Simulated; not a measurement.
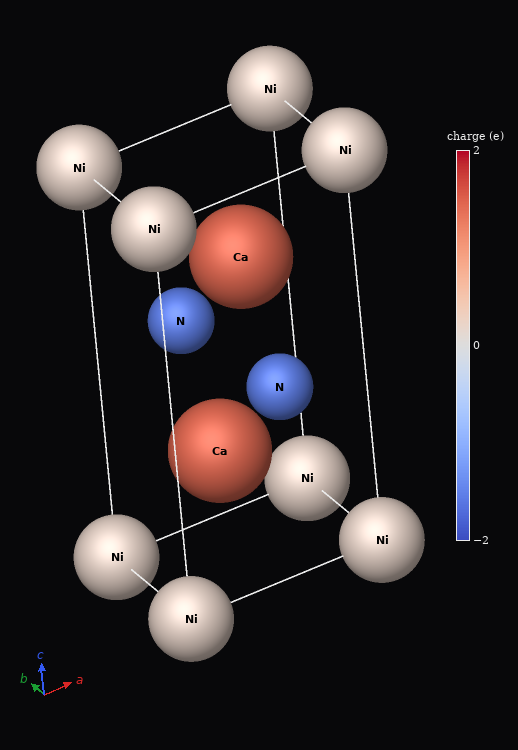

An orthographic spheres-only view of the structure, slightly off an axis. Atoms at the boundary of the simulation cell (the box) are drawn once for each face, edge or corner they touch. The atoms of this Ca2NiN2 cell are coloured by their Bader charge.

Calculation details: DFT, PAW plane waves, PBE; a basis cut at 420 eV, k-point mesh 10×10×10, Fermi-Dirac smearing of 0.1 eV, no spin polarisation (a spin-restricted run, not always the ground state).

Question: What charges do the elements carry?

Answer: Most positive: Ca; most negative: N. Charges: about Ca +1.4 e; Ni +0.2 e; N -1.5 e.

Shown is a measured structure from the Crystallography Open Database, scaled to 99.9 % of the listed volume, as it stood before any relaxation. It went into a calculation with the program.

Run time: the run behind this (5 atoms in its input) took 47 s on one thread (processor not recorded). The program was a development build.
